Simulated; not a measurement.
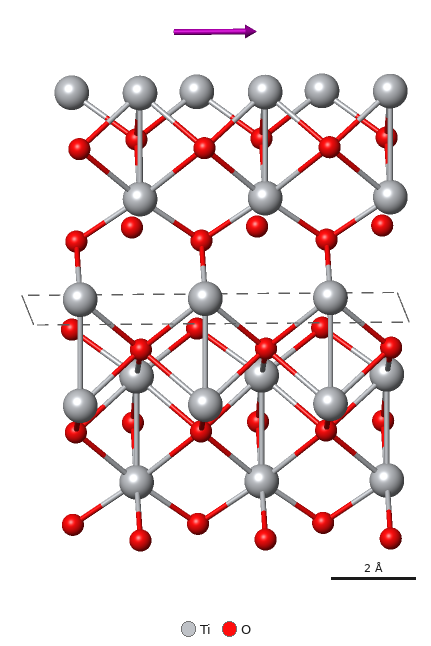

A scan of crystalline Ti$_{2}$O$_{3}$ (P2_1/m): the crystal above a cut along the (0 0 1) plane of the conventional cell (between a plane of O below and one of Ti above, 1.22 Å apart) is slid rigidly by fractions of an in-plane lattice vector 3.01 Å long (a generalised stacking fault). One cut stands in each cell, which starts 14.1 Å high; nothing is relaxed, and the dashed outline marks the cut, the arrow on top the direction of slip. The picture shows the perfect crystal around the cut (dashed). A ball-and-stick model of the layers on both sides of the cut, seen from the side, nearly along the cut plane.

Theory: DFT r2SCAN, scalar-relativistic, plane waves, PAW. (plane-wave cutoff 500 eV; k-point mesh 7 × 11 × 3; occupations gaussian; smearing width 0.03 eV; no spin polarisation). Energies (free energies at the smearing named) are counted from the relaxed crystal.

```xyz
20
Lattice="-5.1566 0.0000 0.0064 0.0000 -3.0078 0.0000 2.1934 0.0000 14.1415" Properties=species:S:1:pos:R:3 pbc="T T T"
Ti   -0.1610   -2.2559    4.6688
Ti   -1.6426   -2.2559   11.7427
Ti   -3.8085   -2.2559    0.1671
Ti   -0.1336   -2.2559    7.2347
Ti   -2.8296   -0.7520    6.9132
Ti    0.8453   -0.7520   13.9808
Ti   -1.3207   -0.7520    2.4052
Ti   -2.8023   -0.7520    9.4791
O    -0.9548   -0.7520    6.0025
O    -2.4364   -0.7520   13.0764
O     0.3336   -0.7520    3.5810
O    -1.1480   -0.7520   10.6550
O    -3.7282   -2.2559    5.8962
O    -0.0532   -2.2559   12.9637
O    -2.9100   -0.7520    1.1842
O     0.7650   -0.7520    8.2517
O    -1.8152   -2.2559    3.4929
O    -3.2968   -2.2559   10.5669
O    -0.5268   -2.2559    1.0715
O    -2.0084   -2.2559    8.1454
```

Predict the energy profile (the slip: 0.00, 0.10, 0.20, 0.40, 0.60, 0.80, 1.00).

| slip (fraction of the lattice vector) | γ (mJ/m²) |
| --- | --- |
| 0.00 | 0 |
| 0.10 | 181 |
| 0.20 | 749 |
| 0.40 | 2469 |
| 0.60 | 2469 |
| 0.80 | 749 |
| 1.00 | 0 |

Points that are alike by symmetry were computed once.

The curve starts and ends at zero, since a full lattice vector restores the crystal. Its highest computed point is 2469 mJ/m² at slip 0.40 and 0.60. The points are too sparse to place its extrema closely. Relaxation across the fault would lower the values. The band gap on the mesh, 0.37 eV in the reference, closes at 0.40.

Timing: 4 of the runs behind this (r2SCAN single point; inputs of 20 atoms) took 46 s to 3.6 min of wall time each, on 2 threads of Intel Xeon 6975P-C (Granite Rapids). Launch command: `dft run input.yaml --threads 2 --pin off --max-ram 5120MiB --backend cpu --events-out ev --progress --plain --runs-dir out`. The hosts were shared with other jobs. The program was a development build.
